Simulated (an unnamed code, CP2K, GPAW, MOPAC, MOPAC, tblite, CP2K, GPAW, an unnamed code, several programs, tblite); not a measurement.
# PbI2 from cheap methods to r2SCAN

Aim: run PbI2 through methods of unlike cost and see what each gets.

Method: no spin polarisation, static lattice; gaps from single points on the cell relaxed beforehand with r²SCAN+rVV10, in MOPAC, tblite, CP2K, GPAW, the unnamed code (versions at each run).

## 1. The structure to begin with

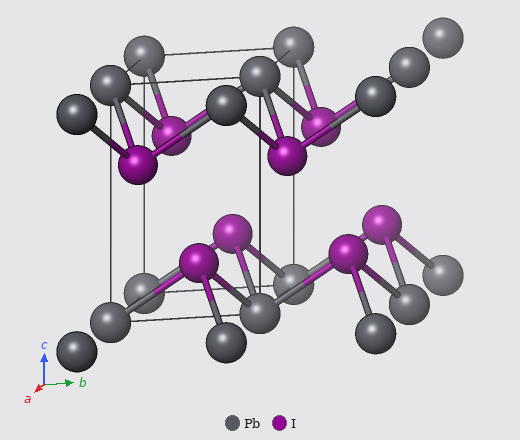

The starting structure, seen slightly off an axis (lead dark grey, iodine purple). 2×2×1 cells are drawn. Atoms on the faces are drawn again on the opposite ones.

As a file:

```xyz
3
Lattice="4.5657 0.0000 0.0000 -2.2829 3.9540 0.0000 0.0000 0.0000 7.0411" Properties=species:S:1:pos:R:3 pbc="T T T"
Pb    0.0000    0.0000    0.0000
I     0.0000    2.6360    1.8784
I     2.2829    1.3180    5.1627
```

## 2. PM6 (semi-empirical, MOPAC 23.2.5)

The gap of PM6 and PM7 is a difference of Hartree-Fock-like orbital energies, with no screening; it often comes out too large, and it hangs on the parameters.

Input file run.mop:

```
PM6 1SCF GRADIENTS AUX(PRECISION=6) THREADS=1
crystal as a cluster of 3x3x2 conventional cells

Pb 0.000000 1 0.000000 1 0.000000 1
I -0.000000 1 2.636023 1 1.878416 1
I 2.282863 1 1.318012 1 5.162666 1
Pb 0.000000 1 0.000000 1 7.041082 1
I -0.000000 1 2.636023 1 8.919498 1
I 2.282863 1 1.318012 1 12.203748 1
Pb -2.282863 1 3.954035 1 0.000000 1
I -2.282863 1 6.590058 1 1.878416 1
I -0.000000 1 5.272046 1 5.162666 1
Pb -2.282863 1 3.954035 1 7.041082 1
I -2.282863 1 6.590058 1 8.919498 1
I -0.000000 1 5.272046 1 12.203748 1
Pb -4.565726 1 7.908070 1 0.000000 1
I -4.565726 1 10.544093 1 1.878416 1
I -2.282863 1 9.226081 1 5.162666 1
Pb -4.565726 1 7.908070 1 7.041082 1
I -4.565726 1 10.544093 1 8.919498 1
I -2.282863 1 9.226081 1 12.203748 1
Pb 4.565726 1 0.000000 1 0.000000 1
I 4.565726 1 2.636023 1 1.878416 1
I 6.848589 1 1.318012 1 5.162666 1
Pb 4.565726 1 0.000000 1 7.041082 1
I 4.565726 1 2.636023 1 8.919498 1
I 6.848589 1 1.318012 1 12.203748 1
Pb 2.282863 1 3.954035 1 0.000000 1
I 2.282863 1 6.590058 1 1.878416 1
I 4.565726 1 5.272046 1 5.162666 1
Pb 2.282863 1 3.954035 1 7.041082 1
I 2.282863 1 6.590058 1 8.919498 1
I 4.565726 1 5.272046 1 12.203748 1
Pb -0.000000 1 7.908070 1 0.000000 1
I -0.000000 1 10.544093 1 1.878416 1
I 2.282863 1 9.226081 1 5.162666 1
Pb -0.000000 1 7.908070 1 7.041082 1
I -0.000000 1 10.544093 1 8.919498 1
I 2.282863 1 9.226081 1 12.203748 1
Pb 9.131452 1 0.000000 1 0.000000 1
I 9.131452 1 2.636023 1 1.878416 1
I 11.414315 1 1.318012 1 5.162666 1
Pb 9.131452 1 0.000000 1 7.041082 1
I 9.131452 1 2.636023 1 8.919498 1
I 11.414315 1 1.318012 1 12.203748 1
Pb 6.848589 1 3.954035 1 0.000000 1
I 6.848589 1 6.590058 1 1.878416 1
I 9.131452 1 5.272046 1 5.162666 1
Pb 6.848589 1 3.954035 1 7.041082 1
I 6.848589 1 6.590058 1 8.919498 1
I 9.131452 1 5.272046 1 12.203748 1
Pb 4.565726 1 7.908070 1 0.000000 1
I 4.565726 1 10.544093 1 1.878416 1
I 6.848589 1 9.226081 1 5.162666 1
Pb 4.565726 1 7.908070 1 7.041082 1
I 4.565726 1 10.544093 1 8.919498 1
I 6.848589 1 9.226081 1 12.203748 1
Tv 13.697178 1 0.000000 1 0.000000 1
Tv -6.848589 1 11.862104 1 0.000000 1
Tv 0.000000 1 0.000000 1 14.082164 1
```

Launch:

```console
> mopac run.mop
```

Standard output, cut to the lines that bear on the results:

```text
[...]
           Empirical Formula: Pb18 I36  =    54 atoms
[...]
     SCF FIELD WAS ACHIEVED
[...]
                                                       MOPAC v23.2.5 Linux
          FINAL HEAT OF FORMATION =       -302.57156 KCAL/MOL =   -1265.95941 KJ/MOL
          H.o.F. per unit cell    =        -16.80953 KCAL, for 18 unit cells, unit cell = Pb1 I2
          GRADIENT NORM           =         77.35999          =       10.52736 PER ATOM
          IONIZATION POTENTIAL    =          7.838182 EV
          HOMO LUMO ENERGIES (EV) =         -7.838 -2.937
          NO. OF FILLED LEVELS    =        162
          MOLECULAR WEIGHT        =       8298.1620         POINT GROUP:  C1
          VOLUME OF UNIT CELL     =       2288.033 CUBIC ANGSTROMS
          DENSITY                 =          6.022 GRAMS/CC
                              A   =         13.697 ANGSTROMS
                              B   =         13.697 ANGSTROMS
                              C   =         14.082 ANGSTROMS
[...]
                             CARTESIAN COORDINATES
   1   Pb        0.000000000     0.000000000     0.000000000
   2    I       -0.000000000     2.636023000     1.878416000
   3    I        2.282863000     1.318012000     5.162666000
   4   Pb        0.000000000     0.000000000     7.041082000
   5    I       -0.000000000     2.636023000     8.919498000
   6    I        2.282863000     1.318012000    12.203748000
   7   Pb       -2.282863000     3.954035000     0.000000000
   8    I       -2.282863000     6.590058000     1.878416000
   9    I       -0.000000000     5.272046000     5.162666000
  10   Pb       -2.282863000     3.954035000     7.041082000
  11    I       -2.282863000     6.590058000     8.919498000
  12    I       -0.000000000     5.272046000    12.203748000
  13   Pb       -4.565726000     7.908070000     0.000000000
[...]
              NET ATOMIC CHARGES AND DIPOLE CONTRIBUTIONS
  ATOM NO.   TYPE          CHARGE      No. of ELECS.   s-Pop       p-Pop       d-Pop
    1         Pb           0.386702        3.6133     1.99751     1.61579
    2          I          -0.193355        7.1934     1.90639     5.28450     0.00246
    3          I          -0.193351        7.1934     1.90640     5.28449     0.00246
    4         Pb           0.386704        3.6133     1.99751     1.61579
    5          I          -0.193352        7.1934     1.90639     5.28450     0.00246
    6          I          -0.193352        7.1934     1.90640     5.28450     0.00246
    7         Pb           0.386745        3.6133     1.99751     1.61575
    8          I          -0.193365        7.1934     1.90639     5.28451     0.00246
    9          I          -0.193396        7.1934     1.90639     5.28454     0.00246
   10         Pb           0.386748        3.6133     1.99751     1.61575
   11          I          -0.193363        7.1934     1.90639     5.28451     0.00246
   12          I          -0.193398        7.1934     1.90639     5.28454     0.00246
[...]
 * JOB ENDED NORMALLY *
[...]
```

Gap 4.90 eV. The 54 atoms of the cluster fold only a few k-points onto the zone centre, so gap and energy may not be converged in the cluster's size.

## 3. PM7 (semi-empirical, MOPAC 23.2.5)

Input file run.mop:

```
PM7 1SCF GRADIENTS AUX(PRECISION=6) THREADS=1
crystal as a cluster of 3x3x2 conventional cells

Pb 0.000000 1 0.000000 1 0.000000 1
I -0.000000 1 2.636023 1 1.878416 1
I 2.282863 1 1.318012 1 5.162666 1
Pb 0.000000 1 0.000000 1 7.041082 1
I -0.000000 1 2.636023 1 8.919498 1
I 2.282863 1 1.318012 1 12.203748 1
Pb -2.282863 1 3.954035 1 0.000000 1
I -2.282863 1 6.590058 1 1.878416 1
I -0.000000 1 5.272046 1 5.162666 1
Pb -2.282863 1 3.954035 1 7.041082 1
I -2.282863 1 6.590058 1 8.919498 1
I -0.000000 1 5.272046 1 12.203748 1
Pb -4.565726 1 7.908070 1 0.000000 1
I -4.565726 1 10.544093 1 1.878416 1
I -2.282863 1 9.226081 1 5.162666 1
Pb -4.565726 1 7.908070 1 7.041082 1
I -4.565726 1 10.544093 1 8.919498 1
I -2.282863 1 9.226081 1 12.203748 1
Pb 4.565726 1 0.000000 1 0.000000 1
I 4.565726 1 2.636023 1 1.878416 1
I 6.848589 1 1.318012 1 5.162666 1
Pb 4.565726 1 0.000000 1 7.041082 1
I 4.565726 1 2.636023 1 8.919498 1
I 6.848589 1 1.318012 1 12.203748 1
Pb 2.282863 1 3.954035 1 0.000000 1
I 2.282863 1 6.590058 1 1.878416 1
I 4.565726 1 5.272046 1 5.162666 1
Pb 2.282863 1 3.954035 1 7.041082 1
I 2.282863 1 6.590058 1 8.919498 1
I 4.565726 1 5.272046 1 12.203748 1
Pb -0.000000 1 7.908070 1 0.000000 1
I -0.000000 1 10.544093 1 1.878416 1
I 2.282863 1 9.226081 1 5.162666 1
Pb -0.000000 1 7.908070 1 7.041082 1
I -0.000000 1 10.544093 1 8.919498 1
I 2.282863 1 9.226081 1 12.203748 1
Pb 9.131452 1 0.000000 1 0.000000 1
I 9.131452 1 2.636023 1 1.878416 1
I 11.414315 1 1.318012 1 5.162666 1
Pb 9.131452 1 0.000000 1 7.041082 1
I 9.131452 1 2.636023 1 8.919498 1
I 11.414315 1 1.318012 1 12.203748 1
Pb 6.848589 1 3.954035 1 0.000000 1
I 6.848589 1 6.590058 1 1.878416 1
I 9.131452 1 5.272046 1 5.162666 1
Pb 6.848589 1 3.954035 1 7.041082 1
I 6.848589 1 6.590058 1 8.919498 1
I 9.131452 1 5.272046 1 12.203748 1
Pb 4.565726 1 7.908070 1 0.000000 1
I 4.565726 1 10.544093 1 1.878416 1
I 6.848589 1 9.226081 1 5.162666 1
Pb 4.565726 1 7.908070 1 7.041082 1
I 4.565726 1 10.544093 1 8.919498 1
I 6.848589 1 9.226081 1 12.203748 1
Tv 13.697178 1 0.000000 1 0.000000 1
Tv -6.848589 1 11.862104 1 0.000000 1
Tv 0.000000 1 0.000000 1 14.082164 1
```

Launch:

```console
> mopac run.mop
```

Standard output, cut to the lines that bear on the results:

```text
[...]
           Empirical Formula: Pb18 I36  =    54 atoms
[...]
     SCF FIELD WAS ACHIEVED
[...]
                                                       MOPAC v23.2.5 Linux
          FINAL HEAT OF FORMATION =       -478.83479 KCAL/MOL =   -2003.44477 KJ/MOL
          H.o.F. per unit cell    =        -26.60193 KCAL, for 18 unit cells, unit cell = Pb1 I2
          GRADIENT NORM           =        196.00382          =       26.67274 PER ATOM
          IONIZATION POTENTIAL    =          9.233095 EV
          HOMO LUMO ENERGIES (EV) =         -9.233 -2.597
          NO. OF FILLED LEVELS    =        162
          MOLECULAR WEIGHT        =       8298.1620         POINT GROUP:  C1
          VOLUME OF UNIT CELL     =       2288.033 CUBIC ANGSTROMS
          DENSITY                 =          6.022 GRAMS/CC
                              A   =         13.697 ANGSTROMS
                              B   =         13.697 ANGSTROMS
                              C   =         14.082 ANGSTROMS
[...]
              NET ATOMIC CHARGES AND DIPOLE CONTRIBUTIONS
  ATOM NO.   TYPE          CHARGE      No. of ELECS.   s-Pop       p-Pop       d-Pop
    1         Pb           1.125871        2.8741     1.99119     0.88294
    2          I          -0.562936        7.5629     1.98237     5.57429     0.00627
    3          I          -0.562936        7.5629     1.98237     5.57429     0.00627
    4         Pb           1.125871        2.8741     1.99119     0.88294
    5          I          -0.562936        7.5629     1.98237     5.57429     0.00627
    6          I          -0.562936        7.5629     1.98237     5.57429     0.00627
    7         Pb           1.125871        2.8741     1.99119     0.88294
    8          I          -0.562936        7.5629     1.98237     5.57429     0.00627
    9          I          -0.562936        7.5629     1.98237     5.57429     0.00627
   10         Pb           1.125871        2.8741     1.99119     0.88294
   11          I          -0.562936        7.5629     1.98237     5.57429     0.00627
   12          I          -0.562936        7.5629     1.98237     5.57429     0.00627
[...]
 * JOB ENDED NORMALLY *
[...]
```

Gap 6.64 eV. The 54 atoms of the cluster fold only a few k-points onto the zone centre, so gap and energy may not be converged in the cluster's size.

Further single points at scaled volumes (the reference cell, shape and fractional coordinates held; logs not shown):

```tsv
volume (Å³/atom)	energy (meV/atom, from the lowest)
37.29	0.0
39.83	7.8
42.37	44.5
44.91	104.4
47.46	184.1
```

A third-order Birch-Murnaghan fit gives V₀ = 37.91 Å³ an atom and B₀ = 31 GPa, with shape and fractional coordinates held. In a layered crystal such scaling stretches the stiff bonds within the layers too, so it hides the weak binding between them.

## 4. GFN1-xTB (tight binding, tblite 0.8.0)

Input file run.py:

```python
import json
from ase import Atoms
from ase.build import make_supercell
from ase.units import Bohr, GPa, Hartree
from tblite.interface import Calculator

atoms = Atoms(['Pb', 'I', 'I'],
              cell=[[4.56572606, 0.0, 0.0], [-2.28286303, 3.95403475, 0.0], [0.0, 0.0, 7.04108213]],
              scaled_positions=[[0.0, 0.0, 0.0], [0.333333333, 0.666666667, 0.266779413], [0.666666667, 0.333333333, 0.733220587]],
              pbc=True)
cluster = make_supercell(atoms, [[3, 0, 0], [0, 3, 0], [0, 0, 2]])
calc = Calculator('GFN1-xTB', cluster.numbers, cluster.positions / Bohr, lattice=cluster.cell[:] / Bohr, periodic=cluster.pbc)
calc.set('temperature', 0.02 / Hartree)
calc.set('max-iter', 150)
res = calc.singlepoint()
levels = res.get('orbital-energies') * Hartree
nv = round(res.get('orbital-occupations').sum() / 2)
cells = len(cluster) // len(atoms)
out = {'energy_per_cell': res.get('energy') * Hartree / cells, 'homo': levels[nv - 1], 'lumo': levels[nv],
       'stress': (-res.get('virial') * Hartree / cluster.get_volume() / GPa).tolist(), 'charges': res.get('charges')[:len(atoms)].tolist(), 'electrons': 2 * nv / cells}
json.dump(out, open('results.json', 'w'))
for key, value in out.items():
    print(key, value)
```

Launch:

```console
> python run.py
```

Standard output:

```text
------------------------------------------------------------
  cycle        total energy    energy error   density error
------------------------------------------------------------
      1     -169.8804931644  -1.6952846E+02   5.4676027E-01
      2     -172.9875520542  -3.1070589E+00   3.3351229E-01
      3     -174.3396054952  -1.3520534E+00   1.2078292E-01
      4     -174.4723087381  -1.3270324E-01   7.4005499E-02
      5     -174.5460576438  -7.3748906E-02   6.6930931E-03
      6     -174.5466150513  -5.5740749E-04   2.8736706E-04
      7     -174.5466156073  -5.5602911E-07   2.0832916E-04
      8     -174.5466161511  -5.4383619E-07   1.3695933E-04
      9     -174.5466164269  -2.7578599E-07   7.2805197E-06
------------------------------------------------------------

energy_per_cell -263.8697421577699
homo -9.78581990910721
lumo -6.785001250495252
stress [[-3.212725932722498, -9.074082205188394e-05, -1.0297998409456203e-06], [-9.074082205183114e-05, -3.21283064553459, -1.4246819540288788e-06], [-1.0297998409805644e-06, -1.424681954076163e-06, -3.5811815318565605]]
charges [0.3915234482019647, -0.1957661862642, -0.195766982770182]
electrons 18.0
```

Gap 3.00 eV; pressure -3.3 GPa. The 54 atoms of the cluster fold only a few k-points onto the zone centre, so gap and energy may not be converged in the cluster's size.

Further single points at scaled volumes (the reference cell, shape and fractional coordinates held; logs not shown):

```tsv
volume (Å³/atom)	energy (meV/atom, from the lowest)
37.29	18.6
39.83	0.0
42.37	32.5
44.91	101.7
47.46	197.0
```

A third-order Birch-Murnaghan fit gives V₀ = 39.35 Å³ an atom and B₀ = 53 GPa, with shape and fractional coordinates held. In a layered crystal such scaling stretches the stiff bonds within the layers too, so it hides the weak binding between them.

## 5. GFN2-xTB (tight binding, tblite 0.8.0)

Input file run.py:

```python
import json
from ase import Atoms
from ase.build import make_supercell
from ase.units import Bohr, GPa, Hartree
from tblite.interface import Calculator

atoms = Atoms(['Pb', 'I', 'I'],
              cell=[[4.56572606, 0.0, 0.0], [-2.28286303, 3.95403475, 0.0], [0.0, 0.0, 7.04108213]],
              scaled_positions=[[0.0, 0.0, 0.0], [0.333333333, 0.666666667, 0.266779413], [0.666666667, 0.333333333, 0.733220587]],
              pbc=True)
cluster = make_supercell(atoms, [[3, 0, 0], [0, 3, 0], [0, 0, 2]])
calc = Calculator('GFN2-xTB', cluster.numbers, cluster.positions / Bohr, lattice=cluster.cell[:] / Bohr, periodic=cluster.pbc)
calc.set('temperature', 0.02 / Hartree)
calc.set('max-iter', 150)
res = calc.singlepoint()
levels = res.get('orbital-energies') * Hartree
nv = round(res.get('orbital-occupations').sum() / 2)
cells = len(cluster) // len(atoms)
out = {'energy_per_cell': res.get('energy') * Hartree / cells, 'homo': levels[nv - 1], 'lumo': levels[nv],
       'stress': (-res.get('virial') * Hartree / cluster.get_volume() / GPa).tolist(), 'charges': res.get('charges')[:len(atoms)].tolist(), 'electrons': 2 * nv / cells}
json.dump(out, open('results.json', 'w'))
for key, value in out.items():
    print(key, value)
```

Launch:

```console
> python run.py
```

Standard output:

```text
------------------------------------------------------------
  cycle        total energy    energy error   density error
------------------------------------------------------------
      1     -180.7275840794  -1.8082124E+02   2.6433140E-01
      2     -182.4952702782  -1.7676862E+00   5.4354065E-02
      3     -182.4971118765  -1.8415983E-03   3.5234400E-02
      4     -182.4972992924  -1.8741585E-04   3.4492246E-03
      5     -182.4972651634   3.4128940E-05   2.4212015E-03
      6     -182.4974556303  -1.9046689E-04   3.3243938E-04
      7     -182.4974562966  -6.6629605E-07   1.9886221E-04
      8     -182.4974573134  -1.0167539E-06   6.4257541E-05
      9     -182.4974573951  -8.1704997E-08   3.1862892E-05
     10     -182.4974574179  -2.2863446E-08   6.8631174E-06
------------------------------------------------------------

energy_per_cell -275.8893756813851
homo -11.14169618895134
lumo -6.458947318534498
stress [[-2.3928282561588845, -8.430935830795703e-06, -1.5664630359651967e-07], [-8.43093583073689e-06, -2.392837945092447, -1.8717679305758036e-06], [-1.5664630355500494e-07, -1.8717679305967745e-06, -3.9154641134387935]]
charges [0.5091755015863819, -0.2545924686543446, -0.2545932888897768]
electrons 18.0
```

Gap 4.68 eV; pressure -2.9 GPa. The 54 atoms of the cluster fold only a few k-points onto the zone centre, so gap and energy may not be converged in the cluster's size.

Further single points at scaled volumes (the reference cell, shape and fractional coordinates held; logs not shown):

```tsv
volume (Å³/atom)	energy (meV/atom, from the lowest)
37.29	0.0
39.83	2.9
42.37	36.6
44.91	91.8
47.46	161.7
```

A third-order Birch-Murnaghan fit gives V₀ = 38.33 Å³ an atom and B₀ = 36 GPa, with shape and fractional coordinates held. In a layered crystal such scaling stretches the stiff bonds within the layers too, so it hides the weak binding between them.

## 6. PBE/single-zeta (small basis, GPAW 26.7.0)

A small atomic basis brings errors of its own in gap and pressure, and the grid adds noise to the pressure.

Input file run.py:

```python
import json
from ase import Atoms
from gpaw import GPAW, PW, FermiDirac

atoms = Atoms(['Pb', 'I', 'I'],
              cell=[[4.56572606, 0.0, 0.0], [-2.28286303, 3.95403475, 0.0], [0.0, 0.0, 7.04108213]],
              scaled_positions=[[0.0, 0.0, 0.0], [0.333333333, 0.666666667, 0.266779413], [0.666666667, 0.333333333, 0.733220587]],
              pbc=True)
calc = GPAW(mode='lcao', basis='sz(dzp)', h=0.2, xc='PBE', kpts={'size': (6, 6, 2), 'gamma': True},
            occupations=FermiDirac(0.02), maxiter=100, legacy_gpaw=True, txt='gpaw.txt')
atoms.calc = calc
res = {'energy': atoms.get_potential_energy(force_consistent=True)}
res['electrons'] = calc.get_number_of_electrons()
res['k'] = calc.get_ibz_k_points().tolist()
res['levels'] = [calc.get_eigenvalues(kpt=i).tolist() for i in range(len(res['k']))]
points = [[0.0, 0.0, 0.0], [0.5, 0.0, 0.0], [0.333333, 0.333333, 0.0], [0.0, 0.0, 0.5], [0.5, 0.0, 0.5], [0.333333, 0.333333, 0.5]]
bands = calc.fixed_density(kpts=points, symmetry='off', txt='bands.txt')
res['points'] = [bands.get_eigenvalues(kpt=i).tolist() for i in range(len(points))]
json.dump(res, open('results.json', 'w'))
print('free energy (eV):', round(res['energy'], 5))
```

Launch:

```console
> python run.py
```

Standard output, cut to the lines that bear on the results:

```text
[...]
    cutoffs:
[...]
  Total Charge: 0.000000
[...]
Number of atoms: 3
[...]
Number of bands in calculation: 17
Number of valence electrons: 28
[...]
iter:   1    -6.840621        c
[...]
iter:   8    -6.603521c       c -4.83c
Converged after 8 iterations.
Dipole moment: (-0.718852, -1.245083, -2.632087) |e|*Ang
Energy contributions relative to reference atoms: (reference = -954356.054697)
Kinetic:        +88.611134
Potential:      -82.337593
External:        +0.000000
XC:             -12.982166
Entropy (-ST):   -0.000000
Local:           +0.105104
SIC:             +0.000000
--------------------------
Free energy:     -6.603521
Extrapolated:    -6.603521
[...]
 Kpt  Band  Eigenvalues  Occupancy
  0    12      1.98006    2.00000
  0    13      2.19675    2.00000
  0    14      5.40265    0.00000
  0    15      6.12535    0.00000
  1    12      2.16958    2.00000
  1    13      2.95717    2.00000
  1    14      5.03587    0.00000
  1    15      6.01204    0.00000
Fermi level: 4.11500
Gap: 2.079 eV
Transition (v -> c):
  (s=0, k=1, n=13, [0.00, 0.00, 0.50]) -> (s=0, k=1, n=14, [0.00, 0.00, 0.50])
No difference between direct/indirect transitions
free energy (eV): -6.60352
```

It took 4.6 s on 1 thread of Arm Neoverse V2, shared host; peak memory 0.17 GiB.

Gap 2.08 eV.

(Part 1 of 2 ends here.)
